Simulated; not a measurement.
A series of calculations on BN

**1. Relaxation**

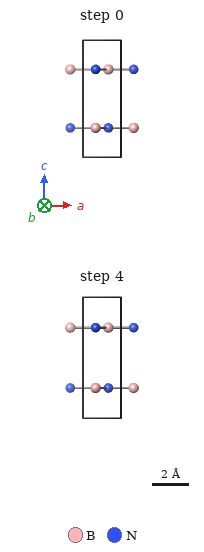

The structure of a crystal of BN (set up in P6_3/mmc) before (top) and after (bottom) a relaxation, at one scale.

Style: ball-and-stick. Shown: the cell of the calculation, along the b axis.

Computed with DFT r2SCAN, scalar-relativistic, plane waves, PAW.

Input file:
```yaml
crystal:
  lattice:
    - [2.5039917043, 0.0, 0.0]
    - [-1.2519958522, 2.1685204268, 0.0]
    - [0.0, 0.0, 6.6612]
  atoms:
    - { symbol: B, position: [0.3333333333, 0.6666666667, 0.25] }
    - { symbol: B, position: [0.6666666667, 0.3333333333, 0.75] }
    - { symbol: "N", position: [0.3333333333, 0.6666666667, 0.75] }
    - { symbol: "N", position: [0.6666666667, 0.3333333333, 0.25] }
basis:
  ecutwfc: 500
kpoints:
  mp_grid: { grid: [12, 12, 4] }
hamiltonian:
  xc: r2scan
scf:
  occupations: { method: gaussian, width: 0.02 }
output:
  forces: true
  stress: true
  eigenvalues: true
  write_density: true
  write_potential: true
  elf: true
  volumetric_format: npy
relax:
  adjacent_minimum: "off"
  f_tol: 0.005
  max_steps: 80
  cell: { stress_tol: 0.05 }
```

Command:
```bash
dft run input.yaml --threads 1 --pin off --max-ram 2560MiB --backend cpu --events-out ev --progress --plain --runs-dir out
```

What changed between the two?

Answer. The atoms keep their places relative to the cell (all moves are under 0.005 Å). Cell: a = b 2.504 → 2.501 Å (−0.1 %), c 6.661 → 6.874 Å (+3.2 %). Volume +2.9 %. The space group stays P6_3/mmc (No. 194). Over 3 accepted moves (4 points after the start) the energy falls by 0.8 meV per atom. All forces vanish by symmetry, so only the cell relaxes. Pressure: −0.61 GPa at the start and −0.01 GPa at the end. At 1 point the geometry stayed and the basis and grid were re-selected for the new cell (energy shift of 0.1 meV per atom at most each time).

Limits of the set-up: layers or molecules are held without a dispersion correction, so any spacing between them is unreliable.

**2. Scan**

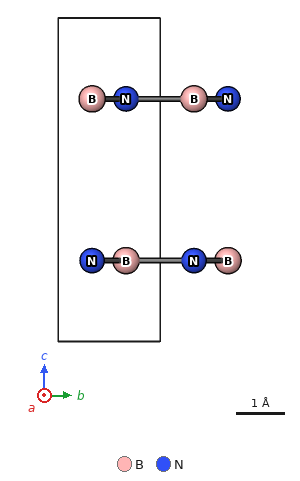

Crystalline BN (P6_3/mmc): the ratio of the cell's length along z to its lengths across, counted as 1 for the reference, is changed at fixed volume (a c/a path), with the atoms kept at their fractional coordinates. x, y and z are the Cartesian axes of the input. The picture shows the reference cell. A ball-and-stick model of the cell of the calculation, repeated 1 × 1 × 1 with one cell outlined, repeated 2 × 2 × 1 with one cell outlined, seen along the a axis.

Level of theory: DFT r2SCAN, scalar-relativistic, plane waves, PAW. (plane-wave cutoff 500 eV; k-point mesh 12 × 12 × 4; occupations gaussian; smearing width 0.05 eV; no spin polarisation). Energies (free energies at the smearing named) are counted from the relaxed crystal.

```
B N
1.0
     2.50098    0.00000    0.00000
    -1.25049    2.16591    0.00000
     0.00000    0.00000    6.87416
B N
2 2
Direct
  0.33333 0.66667 0.25000
  0.66667 0.33333 0.75000
  0.33333 0.66667 0.75000
  0.66667 0.33333 0.25000
```

> Give the energy at each point (the relative ratio: 0.80, 0.85, 0.92, 0.96, 1.00, 1.05, 1.10, 1.20, 1.30).

| axial ratio over its reference value | ΔE (meV/atom) |
| --- | --- |
| 0.80 | 325 |
| 0.85 | 177 |
| 0.92 | 48 |
| 0.96 | 12 |
| 1.00 | 0 |
| 1.05 | 17 |
| 1.10 | 68 |
| 1.20 | 257 |
| 1.30 | 552 |

The lowest computed point lies at the relative ratio 1.00 (0 meV/atom). The end points stand at 325 meV/atom (0.80) and 552 meV/atom (1.30). The distortion keeps the space group P6_3/mmc. At the relative ratio 1.30 the cell of the drawing goes a 2.501 → 2.292 Å, b 2.501 → 2.292 Å, c 6.874 → 8.188 Å.

The computed profile:

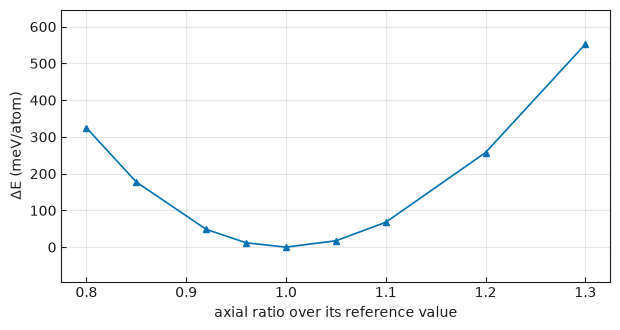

Limits of the set-up: layers or molecules are held without a dispersion correction, so any spacing between them is unreliable.

**3. Scan**

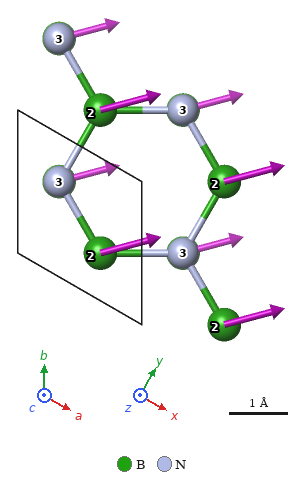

Solid BN (P6_3/mmc): the whole B sublattice is shifted rigidly, along Cartesian [1 1 0], all else fixed. The picture shows the reference cell. The purple arrows give the direction of positive displacement. A ball-and-stick model of the cell of the calculation, repeated 1 × 1 × 1 with one cell outlined, repeated 2 × 2 × 1 with one cell outlined, seen along the c axis.

Computed with an electronic-structure code, DFT r2SCAN, scalar-relativistic, plane waves, PAW. Set-up: plane-wave cutoff 500 eV; k-point mesh 12 × 12 × 4; occupations gaussian; smearing width 0.05 eV; no spin polarisation. Energies (free energies at the smearing named) are counted from the relaxed crystal.

```
CELL_PARAMETERS angstrom
2.50098 0.00000 0.00000
-1.25049 2.16591 0.00000
0.00000 0.00000 6.87416
ATOMIC_POSITIONS crystal
B 0.33333 0.66667 0.25000
B 0.66667 0.33333 0.75000
N 0.33333 0.66667 0.75000
N 0.66667 0.33333 0.25000
```

### Predict the energy profile (the displacement: −0.1000, −0.0750, −0.0500, −0.0250, 0.0000, 0.0125, 0.0250, 0.0375, 0.0500, 0.0625, 0.0750, 0.0875, 0.1000 Å).

| displacement (Å) | energy change (meV/cell) |
| --- | --- |
| −0.1000 | 422 |
| −0.0750 | 237 |
| −0.0500 | 105 |
| −0.0250 | 26 |
| 0.0000 | 0 |
| 0.0125 | 7 |
| 0.0250 | 26 |
| 0.0375 | 59 |
| 0.0500 | 105 |
| 0.0625 | 165 |
| 0.0750 | 237 |
| 0.0875 | 323 |
| 0.1000 | 422 |

Points that are alike by symmetry were computed once.

The lowest computed point lies at the displacement 0.00 Å (0 meV/cell). At the ends of the scan the energy is 422 meV/cell (−0.10 Å) and 422 meV/cell (0.10 Å). The curvature at zero is about 84 eV/Å² per cell. The well is symmetric. At the highest point the shortest interatomic distance is 1.35 Å, against 1.44 Å in the reference. The distortion takes the space group from P6_3/mmc to Pm.

The computed profile (hollow markers are points alike by symmetry):

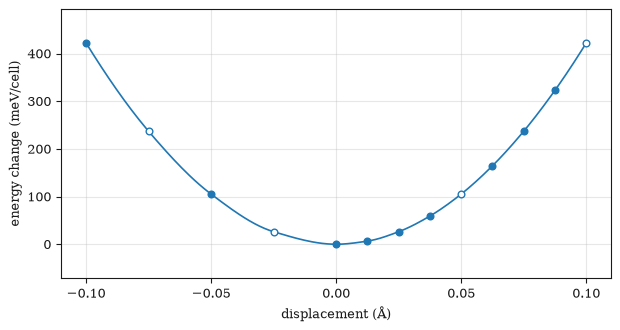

Limits of the set-up: layers or molecules are held without a dispersion correction, so any spacing between them is unreliable.

Timing: 18 of the runs behind this (r2SCAN single point; inputs of 4 atoms) needed 2.3 to 18 s of wall time each (median 3 s), on one thread of Intel Xeon Platinum 8488C (Sapphire Rapids). The hosts were shared, so the times are rough. The program was a development build.
